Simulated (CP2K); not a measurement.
# Single-point calculation, with input and output: HBr

The run: single-point calculation of HBr (I4/mmm, 2 atoms in the cell). Method and program: with the settings of its input (CP2K 2026.2).

The structure derives from an entry of the Crystallography Open Database. Some settings of this run were made unusual or wrong on purpose. The geometry comes from this level: r2scan-rvv10.

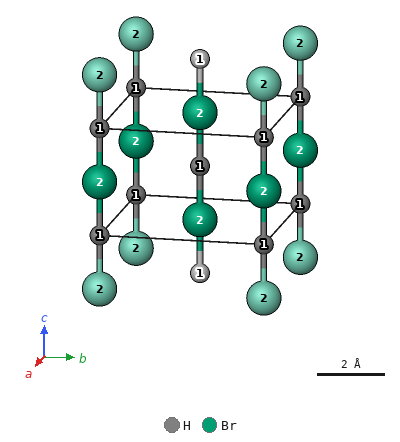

Fig. 1: The input geometry (ball-and-stick view of the cell 2 times as large as that of the calculation, set on its symmetry axes, seen slightly off an axis; neighbours outside the cell are drawn fainter; atoms are numbered from 1 in the order of the input). Near neighbours in the crystal (not all of them lie inside the picture): H has 2 Br at 1.67 Å; Br has 2 H at 1.67 Å.

### Input
```
&GLOBAL
 PROJECT run
 RUN_TYPE ENERGY_FORCE
 PRINT_LEVEL LOW
&END GLOBAL
&FORCE_EVAL
 METHOD QS
 STRESS_TENSOR ANALYTICAL
 &DFT
  BASIS_SET_FILE_NAME BASIS_MOLOPT
  POTENTIAL_FILE_NAME GTH_POTENTIALS
  &QS
   EXTRAPOLATION USE_GUESS
  &END QS
  &MGRID
   CUTOFF 350
   REL_CUTOFF 50
  &END MGRID
  &XC
   &XC_FUNCTIONAL PBE
   &END XC_FUNCTIONAL
  &END XC
  &KPOINTS
   SCHEME MONKHORST-PACK 5 5 5
   SYMMETRY F
   FULL_GRID F
  &END KPOINTS
  &SCF
   ADDED_MOS 8
   EPS_SCF 1e-2
   MAX_SCF 80
   &DIAGONALIZATION
   &END DIAGONALIZATION
   &MIXING
    METHOD BROYDEN_MIXING
    ALPHA 0.3
   &END MIXING
   &SMEAR
    METHOD FERMI_DIRAC
    ELECTRONIC_TEMPERATURE [K] 232
   &END SMEAR
   &PRINT
    &ITERATION_INFO
    &END ITERATION_INFO
   &END PRINT
  &END SCF
  &PRINT
   &BAND_STRUCTURE
    FILE_NAME bands.bs
    ADDED_MOS 6
    &KPOINT_SET
     UNITS B_VECTOR
     SPECIAL_POINT 0.00000000 0.00000000 0.00000000
     NPOINTS 0
    &END KPOINT_SET
    &KPOINT_SET
     UNITS B_VECTOR
     SPECIAL_POINT 0.49999305 0.49999652 -0.00000348
     NPOINTS 0
    &END KPOINT_SET
    &KPOINT_SET
     UNITS B_VECTOR
     SPECIAL_POINT -0.00001390 0.49999305 -0.50000695
     NPOINTS 0
    &END KPOINT_SET
    &KPOINT_SET
     UNITS B_VECTOR
     SPECIAL_POINT 0.00000000 -0.35780097 -0.35780097
     NPOINTS 0
    &END KPOINT_SET
    &KPOINT_SET
     UNITS B_VECTOR
     SPECIAL_POINT -0.00001390 0.35779402 -0.64220598
     NPOINTS 0
    &END KPOINT_SET
    &KPOINT_SET
     UNITS B_VECTOR
     SPECIAL_POINT 0.49999305 0.24999652 -0.25000348
     NPOINTS 0
    &END KPOINT_SET
    &KPOINT_SET
     UNITS B_VECTOR
     SPECIAL_POINT -0.00000695 -0.00000348 -0.50000348
     NPOINTS 0
    &END KPOINT_SET
    &KPOINT_SET
     UNITS B_VECTOR
     SPECIAL_POINT -0.50000000 0.10937500 -0.39062500
     NPOINTS 0
    &END KPOINT_SET
    &KPOINT_SET
     UNITS B_VECTOR
     SPECIAL_POINT -0.50000000 0.00000000 -0.50000000
     NPOINTS 0
    &END KPOINT_SET
   &END BAND_STRUCTURE
  &END PRINT
 &END DFT
 &SUBSYS
  &CELL
   A 5.08280638 0.00000000 0.00000000
   B 2.54136786 3.04035521 0.00000000
   C 2.54143852 -1.20831295 2.78993541
  &END CELL
  &COORD
   SCALED
   H 0.00000000 -0.00000000 -0.00000000
   Br 0.50000000 0.50000000 0.50000000
  &END COORD
  &KIND H
   BASIS_SET DZVP-MOLOPT-SR-GTH
   POTENTIAL GTH-PBE
  &END KIND
  &KIND Br
   BASIS_SET DZVP-MOLOPT-SR-GTH
   POTENTIAL GTH-PBE
  &END KIND
 &END SUBSYS
 &PRINT
  &STRESS_TENSOR
  &END STRESS_TENSOR
  &FORCES
  &END FORCES
 &END PRINT
&END FORCE_EVAL
```

Hardware: 2 threads of Arm Neoverse V1, 112 GiB of memory available, shared host.

Command:
```bash
cp2k.psmp -i run.inp
```

### The program's output
```
CP2K| version string:                                       CP2K version 2026.2
 CP2K|            -lib tblite libvori libbqb
 CP2K| Input file name                                                   run.inp

 GLOBAL| Force Environment number                                              1
 GLOBAL| Cholesky decomposition library                                ScaLAPACK
 GLOBAL| Direct generalized diagonalization requested                          F
 GLOBAL| Matrix multiplication library                                 ScaLAPACK

 GENERATE|  Preliminary Number of Bonds generated:                             0
 GENERATE|  Achieved consistency in connectivity generation.

 *******************************************************************************
 *******************************************************************************
 **                                                                           **
 **     #####                         ##              ##                      **
 **    ##   ##            ##          ##              ##                      **
 **   ##     ##                       ##            ######                    **
 **   ##     ##  ##   ##  ##   #####  ##  ##   ####   ##    #####    #####    **
 **   ##     ##  ##   ##  ##  ##      ## ##   ##      ##   ##   ##  ##   ##   **
 **   ##  ## ##  ##   ##  ##  ##      ####     ###    ##   ######   ######    **
 **    ##  ###   ##   ##  ##  ##      ## ##      ##   ##   ##       ##        **
 **     #######   #####   ##   #####  ##  ##  ####    ##    #####   ##        **
 **           ##                                                    ##        **
 **                                                                           **
 **                                                ... make the atoms dance   **
 **                                                                           **
 **                      J. Chem. Phys. 152, 194103 (2020)                    **
 **                                                                           **
 *******************************************************************************

 TOTAL NUMBERS AND MAXIMUM NUMBERS

  Total number of            - Atomic kinds:                                   2
                             - Atoms:                                          2
                             - Shell sets:                                     2
                             - Shells:                                         8
                             - Primitive Cartesian functions:                  9
                             - Cartesian basis functions:                     19
                             - Spherical basis functions:                     18

  Maximum angular momentum of- Orbital basis functions:                        2
                             - Local part of the GTH pseudopotential:          2
                             - Non-local part of the GTH pseudopotential:      4

 SCF PARAMETERS         Density guess:                                    ATOMIC
                        --------------------------------------------------------
                        max_scf:                                              80
                        max_scf_history:                                       0
                        max_diis:                                              4
                        --------------------------------------------------------
                        eps_scf:                                        1.00E-02
                        eps_scf_history:                                0.00E+00
                        eps_diis:                                       1.00E-01
                        eps_eigval:                                     1.00E-05
                        --------------------------------------------------------
                        level_shift [a.u.]:                             0.000000
                        added MOs                                         8    0
                        --------------------------------------------------------
                        Mixing method:                            BROYDEN_MIXING
                                                charge density mixing in g-space
                        --------------------------------------------------------
                        Smear method:                                FERMI_DIRAC
                        Electronic temperature [K]:                        232.0
                        Electronic temperature [a.u.]:                  7.35E-04
                        Accuracy threshold:                             1.00E-10
                        --------------------------------------------------------
                        No outer SCF

 Extrapolation method: initial_guess

 Number of electrons:                                                          8
 Number of occupied orbitals:                                                  4
 Number of molecular orbitals:                                                12

 Number of orbital functions:                                                 18
 Number of independent orbital functions:                                     18

 SCF WAVEFUNCTION OPTIMIZATION

  ------------------------------------------------------------------------------
     1 NoMix/Diag. 0.30E+00    0.2     0.72658330       -13.9299140341 -1.39E+01
     2 Broy./Diag. 0.30E+00    0.3     0.06420576       -13.9729477906 -4.30E-02
     3 Broy./Diag. 0.30E+00    0.3     0.08836671       -14.0022922307 -2.93E-02
     4 Broy./Diag. 0.30E+00    0.3     0.01328546       -14.0253834546 -2.31E-02
     5 Broy./Diag. 0.30E+00    0.3     0.00193338       -13.9871635518  3.82E-02

  *** SCF run converged in     5 steps ***

  Electronic density on regular grids:         -8.0000000000        0.0000000000
  Core density on regular grids:                7.9999999988       -0.0000000012
  Total charge density on r-space grids:       -0.0000000011
  Total charge density g-space grids:          -0.0000000011

  Overlap energy of the core charge distribution:               0.00000002102544
  Self energy of the core charge distribution:                -29.05576355270945
  Core Hamiltonian energy:                                      6.66400934184540
  Hartree energy:                                              11.34563398662998
  Exchange-correlation energy:                                 -2.94104334858234
  Electronic entropic energy:                                  -0.00000000000000
  Fermi energy:                                                -0.01924877113445

  Total energy:                                               -13.98716355179097
  Total energy (extrapolated to T->0):                        -13.98716355179097

 KPOINTS| Band Structure Calculation
 KPOINTS| Number of k-point sets                                               9
 KPOINTS| Number of added MOs/bands                                            6
 KPOINTS| Number of k-points in set    1                                       1
 KPOINTS| In units of b-vector [2pi/Bohr]
 KPOINTS| Special point     1 not specifi     0.000000     0.000000     0.000000
 KPOINTS| Time for k-point line                                            0.002
 KPOINTS| Number of k-points in set    2                                       1
 KPOINTS| In units of b-vector [2pi/Bohr]
 KPOINTS| Special point     1 not specifi     0.499993     0.499997    -0.000003
 KPOINTS| Time for k-point line                                            0.002
 KPOINTS| Number of k-points in set    3                                       1
 KPOINTS| In units of b-vector [2pi/Bohr]
 KPOINTS| Special point     1 not specifi    -0.000014     0.499993    -0.500007
 KPOINTS| Time for k-point line                                            0.002
 KPOINTS| Number of k-points in set    4                                       1
 KPOINTS| In units of b-vector [2pi/Bohr]
 KPOINTS| Special point     1 not specifi     0.000000    -0.357801    -0.357801
 KPOINTS| Time for k-point line                                            0.002
 KPOINTS| Number of k-points in set    5                                       1
 KPOINTS| In units of b-vector [2pi/Bohr]
 KPOINTS| Special point     1 not specifi    -0.000014     0.357794    -0.642206
 KPOINTS| Time for k-point line                                            0.002
 KPOINTS| Number of k-points in set    6                                       1
 KPOINTS| In units of b-vector [2pi/Bohr]
 KPOINTS| Special point     1 not specifi     0.499993     0.249997    -0.250003
 KPOINTS| Time for k-point line                                            0.002
 KPOINTS| Number of k-points in set    7                                       1
 KPOINTS| In units of b-vector [2pi/Bohr]
 KPOINTS| Special point     1 not specifi    -0.000007    -0.000003    -0.500003
 KPOINTS| Time for k-point line                                            0.002
 KPOINTS| Number of k-points in set    8                                       1
 KPOINTS| In units of b-vector [2pi/Bohr]
 KPOINTS| Special point     1 not specifi    -0.500000     0.109375    -0.390625
 KPOINTS| Time for k-point line                                            0.002
 KPOINTS| Number of k-points in set    9                                       1
 KPOINTS| In units of b-vector [2pi/Bohr]
 KPOINTS| Special point     1 not specifi    -0.500000     0.000000    -0.500000
 KPOINTS| Time for k-point line                                            0.002

 ENERGY| Total FORCE_EVAL ( QS ) energy [hartree]            -13.985813591961204

 FORCES| Atomic forces [hartree/bohr]
 FORCES|   Atom     x               y               z               |f|
 FORCES|      1  4.43339387E-16 -4.07529623E-16 -4.78314270E-16   7.69034945E-16
 FORCES|      2 -1.42515247E-14  1.23305053E-15 -3.21913222E-15   1.46625094E-14
 FORCES| Sum    -1.38081853E-14  8.25520906E-16 -3.69744649E-15
 FORCES| Total atomic force                                       1.43184698E-14

 STRESS| Analytical stress tensor [bar]
 STRESS|                        x                   y                   z
 STRESS|      x        1.35765457825E+04   1.31443640075E+00  -1.85390396545E-01
 STRESS|      y        1.31443640075E+00   1.92815092686E+04   8.69055822109E+03
 STRESS|      z       -1.85390396545E-01   8.69055822109E+03   2.68092159575E+04
 STRESS| 1/3 Trace                                             1.98890903362E+04
 STRESS| Determinant                                           5.99263761827E+12

 STRESS| Eigenvectors and eigenvalues of the analytical stress tensor [bar]
 STRESS|                        1                   2                   3
 STRESS| Eigenvalues   1.35741533661E+04   1.35771481580E+04   3.25159694845E+04
 STRESS|      x          -0.448493786577      0.893785948931      0.000029912413
 STRESS|      y           0.747114245118      0.374876868867      0.548896746146
 STRESS|      z          -0.490584985648     -0.246199128109      0.835890160952
```

### What the run reported

| quantity | value |
| --- | --- |
| outcome | converged |
| space group (tolerance 0.01 Å) | I4/mmm (139) |
| electrons treated | 8 |
| free energy | −380.5734 eV |
| band gap | 1.18 eV |
| pressure | 1.99 GPa |
| largest force (length of the vector) | under 0.001 eV/Å |
| wall time | 2.4 s (CPU time 4.1 s) |
| peak memory | 0.21 GiB |

Some settings of this run were drawn to be unusual or wrong. It converged; results that depend on the unusual settings are not reference values.
